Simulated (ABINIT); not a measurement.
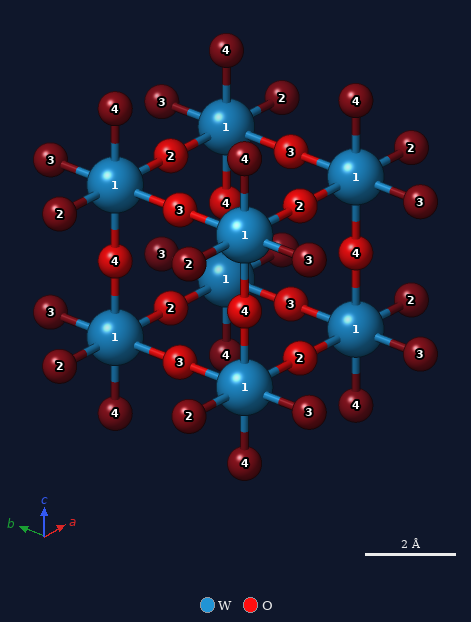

The structure (ball-and-stick view of the cell of the calculation, seen at an oblique angle; neighbours outside the cell are drawn fainter; atoms are numbered from 1 in the order of the input).

WO₃: single-point calculation

System: WO₃ (Pm-3m, 4 atoms in the cell).
Method: Kohn-Sham DFT of a periodic cell, PBE, JTH PAW PBE v2.0, no spin polarisation (ABINIT 10.8.3).

The structure derives from a Materials Project entry.

Output
```
.Version 10.8.3 of ABINIT
 Symmetries : space group Pm -3 m (#221); Bravais cP (primitive cubic)
================================================================================
 Values of the parameters that define the memory need of the present run
     intxc =       0    ionmov =       0      iscf =      17    lmnmax =      18
     lnmax =       6     mgfft =      32  mpssoang =       3    mqgrid =    3001
     natom =       4  nloc_mem =       2    nspden =       1   nspinor =       1
    nsppol =       1      nsym =      48    n1xccc =       1    ntypat =       2
    occopt =       7   xclevel =       2
       mpw =        1980          nfft =       32768          nkpt =          20
 PAW method is used; the additional fine FFT grid is defined by:
   mgfftf=        45    nfftf =     91125
================================================================================
================================================================================

--------------------------------------------------------------------------------
------------- Echo of variables that govern the present computation ------------
--------------------------------------------------------------------------------
 -outvars: echo values of preprocessed input variables --------
            acell      7.1926845517E+00  7.1926845517E+00  7.1926845517E+00 Bohr
              amu      1.83850000E+02  1.59994000E+01
             ecut      2.30000000E+01 Hartree
           enunit           1
              ixc          11
         kptrlatt        6    0    0      0    6    0      0    0    6
          kptrlen      4.31561073E+01
            natom           4
            nband          20
            ngfft          32      32      32
          ngfftdg          45      45      45
             nkpt          20
            nstep         100
             nsym          48
           ntypat           2
           occopt           7
        pawecutdg      4.50000000E+01 Hartree
          pawovlp      3.0000000000E+01
         pawxcdev           0
           prtden           0
        prtebands           0
           prteig           0
            prtwf           0
          spgroup         221
           tolvrs      1.00000000E-09
           tsmear      3.67493000E-03 Hartree
            typat      1  2  2  2
           useylm           1
           xangst      0.0000000000E+00  0.0000000000E+00  0.0000000000E+00
                       1.9031023737E+00  0.0000000000E+00  0.0000000000E+00
                       0.0000000000E+00  1.9031023737E+00  0.0000000000E+00
                       0.0000000000E+00  0.0000000000E+00  1.9031023737E+00
            xcart      0.0000000000E+00  0.0000000000E+00  0.0000000000E+00
                       3.5963422759E+00  0.0000000000E+00  0.0000000000E+00
                       0.0000000000E+00  3.5963422759E+00  0.0000000000E+00
                       0.0000000000E+00  0.0000000000E+00  3.5963422759E+00
             xred      0.0000000000E+00  0.0000000000E+00  0.0000000000E+00
                       5.0000000000E-01  0.0000000000E+00  0.0000000000E+00
                       0.0000000000E+00  5.0000000000E-01  0.0000000000E+00
                       0.0000000000E+00  0.0000000000E+00  5.0000000000E-01
            znucl       74.00000    8.00000

================================================================================

 chkinp: Checking input parameters for consistency.

================================================================================
== DATASET  1 ==================================================================

--- !DatasetInfo
iteration_state: {dtset: 1, }
dimensions: {natom: 4, nkpt: 20, mband: 20, nsppol: 1, nspinor: 1, nspden: 1, mpw: 1980, }
cutoff_energies: {ecut:  23.0, pawecutdg:  45.0, }
electrons: {nelect:   3.20000000E+01, charge:   0.00000000E+00, occopt:   7.00000000E+00, tsmear:   3.67493000E-03, }
meta: {optdriver: 0, ionmov: 0, optcell: 0, iscf: 17, paral_kgb: 0, }
...

 Exchange-correlation functional for the present dataset will be:
  GGA: Perdew-Burke-Ernzerhof functional - ixc=11
  J.P.Perdew, K.Burke, M.Ernzerhof, PRL 77, 3865 (1996)

 Real(R)+Recip(G) space primitive vectors, cartesian coordinates (Bohr,Bohr^-1):
 R(1)=  7.1926846  0.0000000  0.0000000  G(1)=  0.1390301  0.0000000  0.0000000
 R(2)=  0.0000000  7.1926846  0.0000000  G(2)=  0.0000000  0.1390301  0.0000000
 R(3)=  0.0000000  0.0000000  7.1926846  G(3)=  0.0000000  0.0000000  0.1390301
 Unit cell volume ucvol=  3.7211146E+02 bohr^3
 Angles (23,13,12)=  9.00000000E+01  9.00000000E+01  9.00000000E+01 degrees

 Coarse grid specifications (used for wave-functions):

 getcut: wavevector=  0.0000  0.0000  0.0000  ngfft=  32  32  32
         ecut(hartree)=     23.000   => boxcut(ratio)=   2.06077

 Fine grid specifications (used for densities):

 getcut: wavevector=  0.0000  0.0000  0.0000  ngfft=  45  45  45
         ecut(hartree)=     45.000   => boxcut(ratio)=   2.02577

--- Pseudopotential description ------------------------------------------------
- pspini: atom type   1  psp file is ./W.GGA_PBE-JTH.xml
 Pseudopotential format is: paw10
 basis_size (lnmax)=  6 (lmn_size= 18), orbitals=   0   0   1   1   2   2
 Spheres core radius: rc_sph= 2.41188978
 Shapefunction is BESSEL type: shapef(r,l)=aa(1,l)*jl(q(1,l)*r)+aa(2,l)*jl(q(2,l)*r)
 Radius for shape functions =  2.10354610
 Compensation charge density is not taken into account in XC energy/potential

- pspini: atom type   2  psp file is ./O.GGA_PBE-JTH.xml
 Pseudopotential format is: paw10
 basis_size (lnmax)=  4 (lmn_size=  8), orbitals=   0   0   1   1
 Spheres core radius: rc_sph= 1.41465230
 Shapefunction is SIN type: shapef(r)=[sin(pi*r/rshp)/(pi*r/rshp)]**2
 Radius for shape functions =  1.20231231
 Compensation charge density is not taken into account in XC energy/potential

   1.94714365E+03                                ecore*ucvol(ha*bohr**3)
--------------------------------------------------------------------------------

================================================================================

--- !BeginCycle
iteration_state: {dtset: 1, }
solver: {iscf: 17, nstep: 100, nline: 4, wfoptalg: 10, }
tolerances: {tolvrs: 1.00E-09, }
...

     iter   Etot(hartree)      deltaE(h)  residm     nres2
 ETOT  1  -112.13193019473    -1.121E+02 1.500E+01 1.109E+01
 ETOT  2  -117.93059522892    -5.799E+00 8.862E-02 1.320E+02
 ETOT  3  -117.74358340809     1.870E-01 1.336E-02 6.701E+01
 ETOT  4  -117.58151491359     1.621E-01 1.871E-02 1.124E+01
 ETOT  5  -117.56093673188     2.058E-02 1.440E-01 1.366E+00
 ETOT  6  -117.55973218312     1.205E-03 1.069E-02 1.174E-01
 ETOT  7  -117.56070457608    -9.724E-04 5.224E-04 3.241E-01
 ETOT  8  -117.56062528923     7.929E-05 1.036E-04 1.875E-01
 ETOT  9  -117.56029711479     3.282E-04 5.374E-05 3.130E-02
 ETOT 10  -117.56027251424     2.460E-05 2.330E-05 3.481E-04
 ETOT 11  -117.56027853493    -6.021E-06 6.876E-06 1.025E-03
 ETOT 12  -117.56027577859     2.756E-06 3.310E-06 2.409E-05
 ETOT 13  -117.56027590972    -1.311E-07 1.821E-06 2.552E-06
 ETOT 14  -117.56027591158    -1.862E-09 4.564E-07 1.584E-06
 ETOT 15  -117.56027590881     2.772E-09 4.935E-07 1.316E-07
 ETOT 16  -117.56027590905    -2.435E-10 6.229E-08 5.348E-08
 ETOT 17  -117.56027590897     8.247E-11 1.394E-07 4.622E-09
 ETOT 18  -117.56027590896     1.035E-11 1.768E-08 4.326E-09
 ETOT 19  -117.56027590896     3.340E-12 4.007E-08 2.194E-10

 At SCF step   19       nres2   =  2.19E-10 < tolvrs=  1.00E-09 =>converged.

 Cartesian components of stress tensor (hartree/bohr^3)
  sigma(1 1)= -1.66371642E-04  sigma(3 2)=  0.00000000E+00
  sigma(2 2)= -1.66371642E-04  sigma(3 1)=  0.00000000E+00
  sigma(3 3)= -1.66371642E-04  sigma(2 1)=  0.00000000E+00

--- !ResultsGS
iteration_state: {dtset: 1, }
comment   : Summary of ground state results
lattice_vectors:
- [  7.1926846,   0.0000000,   0.0000000, ]
- [  0.0000000,   7.1926846,   0.0000000, ]
- [  0.0000000,   0.0000000,   7.1926846, ]
lattice_lengths: [   7.19268,    7.19268,    7.19268, ]
lattice_angles: [ 90.000,  90.000,  90.000, ] # degrees, (23, 13, 12)
lattice_volume:   3.7211146E+02
convergence: {deltae:  3.340E-12, res2:  2.194E-10, residm:  4.007E-08, diffor: null, }
etotal    :  -1.17560276E+02
entropy   :   0.00000000E+00
fermie    :   6.31069118E-02
cartesian_stress_tensor: # hartree/bohr^3
- [ -1.66371642E-04,   0.00000000E+00,   0.00000000E+00, ]
- [  0.00000000E+00,  -1.66371642E-04,   0.00000000E+00, ]
- [  0.00000000E+00,   0.00000000E+00,  -1.66371642E-04, ]
pressure_GPa:   4.8948E+00
xred      :
- [  0.0000E+00,   0.0000E+00,   0.0000E+00,  W]
- [  5.0000E-01,   0.0000E+00,   0.0000E+00,  O]
- [  0.0000E+00,   5.0000E-01,   0.0000E+00,  O]
- [  0.0000E+00,   0.0000E+00,   5.0000E-01,  O]
cartesian_forces: # hartree/bohr
- [ -0.00000000E+00,  -0.00000000E+00,  -0.00000000E+00, ]
- [ -0.00000000E+00,  -0.00000000E+00,  -0.00000000E+00, ]
- [ -0.00000000E+00,  -0.00000000E+00,  -0.00000000E+00, ]
- [ -0.00000000E+00,  -0.00000000E+00,  -0.00000000E+00, ]
force_length_stats: {min:   0.00000000E+00, max:   0.00000000E+00, mean:   0.00000000E+00, }
...

 Integrated electronic density in atomic spheres:
 ------------------------------------------------
 Atom  Sphere_radius  Integrated_density
    1        2.41189         11.90434507
    2        1.41465          4.61815110
    3        1.41465          4.61815110
    4        1.41465          4.61815110

================================================================================

 ----iterations are completed or convergence reached----

 Mean square residual over all n,k,spin=   10.686E-11; max=  40.071E-09
 reduced coordinates (array xred) for    4 atoms
       0.000000000000      0.000000000000      0.000000000000
       0.500000000000      0.000000000000      0.000000000000
       0.000000000000      0.500000000000      0.000000000000
       0.000000000000      0.000000000000      0.500000000000
 rms dE/dt=  0.0000E+00; max dE/dt=  0.0000E+00; dE/dt below (all hartree)
    1       0.000000000000      0.000000000000      0.000000000000
    2       0.000000000000      0.000000000000      0.000000000000
    3       0.000000000000      0.000000000000      0.000000000000
    4       0.000000000000      0.000000000000      0.000000000000

 cartesian coordinates (angstrom) at end:
    1      0.00000000000000     0.00000000000000     0.00000000000000
    2      1.90310237369576     0.00000000000000     0.00000000000000
    3      0.00000000000000     1.90310237369576     0.00000000000000
    4      0.00000000000000     0.00000000000000     1.90310237369576

 cartesian forces (hartree/bohr) at end:
    1     -0.00000000000000    -0.00000000000000    -0.00000000000000
    2     -0.00000000000000    -0.00000000000000    -0.00000000000000
    3     -0.00000000000000    -0.00000000000000    -0.00000000000000
    4     -0.00000000000000    -0.00000000000000    -0.00000000000000
 frms,max,avg= 0.0000000E+00 0.0000000E+00   0.000E+00  0.000E+00  0.000E+00 h/b

 cartesian forces (eV/Angstrom) at end:
    1     -0.00000000000000    -0.00000000000000    -0.00000000000000
    2     -0.00000000000000    -0.00000000000000    -0.00000000000000
    3     -0.00000000000000    -0.00000000000000    -0.00000000000000
    4     -0.00000000000000    -0.00000000000000    -0.00000000000000
 frms,max,avg= 0.0000000E+00 0.0000000E+00   0.000E+00  0.000E+00  0.000E+00 e/A
 length scales=  7.192684551700  7.192684551700  7.192684551700 bohr
              =  3.806204747392  3.806204747392  3.806204747392 angstroms
 Fermi (or HOMO) energy (eV) =   1.71723   Average Vxc (eV)=  -9.56082
 Eigenvalues (   eV  ) for nkpt=  20  k points:
 kpt#   1, nband= 20, wtk=  0.00463, kpt=  0.0000  0.0000  0.0000 (reduced coord)
 -73.51943  -37.65676  -37.65676  -37.65676  -17.03947  -16.24492  -16.24492   -1.68551
  -1.68551   -1.68551    0.23177    0.23177    0.23177    0.37749    0.37749    0.37749
   2.01488    2.01488    2.01488    6.98752
 prteigrs : prtvol=0 or 1, do not print more k-points.

--- !EnergyTerms
iteration_state     : {dtset: 1, }
comment             : Components of total free energy in Hartree
kinetic             :  2.92162917503449E+01
hartree             :  3.90311420354963E+01
xc                  : -1.64401711022763E+01
Ewald energy        : -7.20671787295565E+01
psp_core            :  5.23268931888490E+00
local_psp           : -1.09557235864031E+02
PAW spherical_terms :  7.02418630829115E+00
internal            : -1.17560276282846E+02
'-kT*entropy'       : -1.69757804654350E-08
total_energy        : -1.17560276299822E+02
total_energy_eV     : -3.19897808557870E+03
...

--- !EnergyTermsDC
iteration_state     : {dtset: 1, }
comment             : '"Double-counting" decomposition of free energy'
band_energy         : -1.83921387217462E+01
Ewald energy        : -7.20671787295565E+01
psp_core            :  5.23268931888490E+00
xc_dc               : -3.98213115808710E+01
PAW spherical_terms :  7.48766382130652E+00
internal            : -1.17560275891982E+02
'-kT*entropy'       : -1.69757804654350E-08
total_energy_dc     : -1.17560275908958E+02
total_energy_dc_eV  : -3.19897807494275E+03
...

--- !EnergyTermsWithPAWCore
iteration_state     : {dtset: 1, }
comment             : 'Components of total free energy, including PAW core contributions'
Total energy        : -1.63687959122542E+04
Total energy DC     : -1.63687959118633E+04
Total energy (eV)   : -4.45417627949983E+05
Total energy DC (eV): -4.45417627939347E+05
...

 Cartesian components of stress tensor (hartree/bohr^3)
  sigma(1 1)= -1.66371642E-04  sigma(3 2)=  0.00000000E+00
  sigma(2 2)= -1.66371642E-04  sigma(3 1)=  0.00000000E+00
  sigma(3 3)= -1.66371642E-04  sigma(2 1)=  0.00000000E+00

-Cartesian components of stress tensor (GPa)         [Pressure=  4.8948E+00 GPa]
- sigma(1 1)= -4.89482270E+00  sigma(3 2)=  0.00000000E+00
- sigma(2 2)= -4.89482270E+00  sigma(3 1)=  0.00000000E+00
- sigma(3 3)= -4.89482270E+00  sigma(2 1)=  0.00000000E+00

== END DATASET(S) ==============================================================
================================================================================

 -outvars: echo values of variables after computation  --------
            acell      7.1926845517E+00  7.1926845517E+00  7.1926845517E+00 Bohr
           etotal     -1.1756027591E+02
            fcart     -0.0000000000E+00 -0.0000000000E+00 -0.0000000000E+00
                      -0.0000000000E+00 -0.0000000000E+00 -0.0000000000E+00
                      -0.0000000000E+00 -0.0000000000E+00 -0.0000000000E+00
                      -0.0000000000E+00 -0.0000000000E+00 -0.0000000000E+00
           strten     -1.6637164208E-04 -1.6637164208E-04 -1.6637164208E-04
                       0.0000000000E+00  0.0000000000E+00  0.0000000000E+00
           xangst      0.0000000000E+00  0.0000000000E+00  0.0000000000E+00
                       1.9031023737E+00  0.0000000000E+00  0.0000000000E+00
                       0.0000000000E+00  1.9031023737E+00  0.0000000000E+00
                       0.0000000000E+00  0.0000000000E+00  1.9031023737E+00
             xred      0.0000000000E+00  0.0000000000E+00  0.0000000000E+00
                       5.0000000000E-01  0.0000000000E+00  0.0000000000E+00
                       0.0000000000E+00  5.0000000000E-01  0.0000000000E+00
                       0.0000000000E+00  0.0000000000E+00  5.0000000000E-01
 Calculation completed.
```

This output came from the following input.

Input
```
# Pseudopotentials
pp_dirpath "./"
pseudos "W.GGA_PBE-JTH.xml, O.GGA_PBE-JTH.xml"

# Structure
acell 7.1926845517 7.1926845517 7.1926845517
rprim
     1.0000000000     0.0000000000     0.0000000000
     0.0000000000     1.0000000000     0.0000000000
     0.0000000000     0.0000000000     1.0000000000
ntypat 2
znucl 74 8
natom 4
typat 1 2 2 2
xred
     0.0000000000     0.0000000000     0.0000000000
     0.5000000000     0.0000000000     0.0000000000
     0.0000000000     0.5000000000     0.0000000000
     0.0000000000     0.0000000000     0.5000000000

# Plane-wave basis
ecut 23.0
pawecutdg 45.0
pawxcdev 0
pawovlp 30

# k points
kptopt 1
ngkpt 6 6 6
nshiftk 1
shiftk 0.0 0.0 0.0

# Exchange and correlation
ixc 11

# Bands and occupations
nband 20
occopt 7
tsmear 0.00367493

# SCF cycle
nstep 100
tolvrs 1.0e-9

# Output
iomode 3
prtwf 0
prtden 0
prteig 0
prtebands 0
enunit 1
```

Command:
```bash
abinit run.abi > log 2>&1
```

Results in brief

```tsv
quantity	value
outcome	converged
space group (tolerance 0.01 Å)	Pm-3m (221)
electrons treated	32
free energy	−3198.9781 eV
Fermi energy	1.717 eV
gap on the k-point mesh	0.61 eV
pressure	4.89 GPa
largest force (length of the vector)	under 0.001 eV/Å
hardware	1 thread of Arm Neoverse V1, 24 GiB of memory available, shared host
wall time	40 s
peak memory	0.12 GiB
```

Notes

Spin–orbit coupling is left out, which matters for W.
